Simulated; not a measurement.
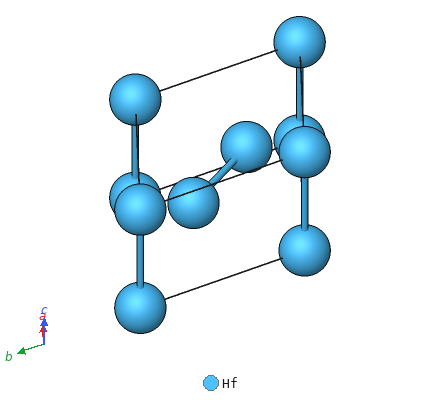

Hf (P6/mmm, No. 191): the geometry relaxed with DFT r2SCAN, scalar-relativistic, plane waves, PAW.

```cif
data_structure
_symmetry_space_group_name_H-M 'P6/mmm'
_symmetry_Int_Tables_number 191
_cell_length_a 4.9737
_cell_length_b 4.9737
_cell_length_c 3.0889
_cell_angle_alpha 90.000
_cell_angle_beta 90.000
_cell_angle_gamma 120.000
_cell_volume 66.17
loop_
_atom_site_label
_atom_site_type_symbol
_atom_site_symmetry_multiplicity
_atom_site_Wyckoff_symbol
_atom_site_fract_x
_atom_site_fract_y
_atom_site_fract_z
_atom_site_occupancy
Hf1 Hf 2 d 0.66667 0.33333 0.50000 1
Hf2 Hf 1 a 0.00000 0.00000 0.00000 1
```

> What will a Z-contrast image along [210] show? The image is simulated as a sum over atoms of Z^1.7, blurred by a 0.90 Å probe (no channelling). The probe carries 25 % of its weight in a tail 2.5 times as wide.

The columns repeat on a rectangular net of 2.49 × 3.09 Å (plane group p2mm). The brightest columns hold 2 Hf per repeat; in falling brightness follow 1 Hf (about 50 %). Brightness is counted from the darkest point of the image. The closest visible columns (Hf and Hf) are 1.54 Å apart in projection. Along the beam the structure repeats every 8.61 Å (by the cell; the image doesn't show it).

```
column  atoms along the beam per repeat  peak brightness
    Hf                             2 Hf            100 %
    Hf                             1 Hf             50 %
```

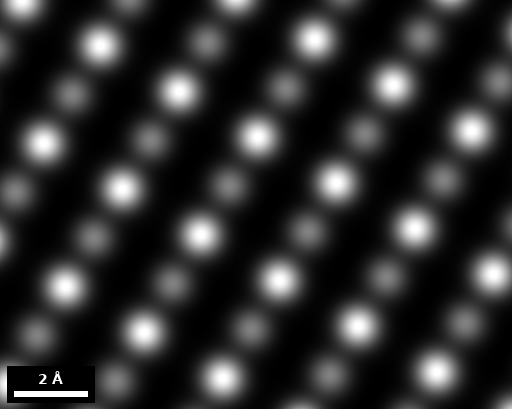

The simulated image.

The r2SCAN cell relaxation behind this (3 atoms in its input) took 2.1 min (wall time) on one thread (processor not recorded). The program was a development build.
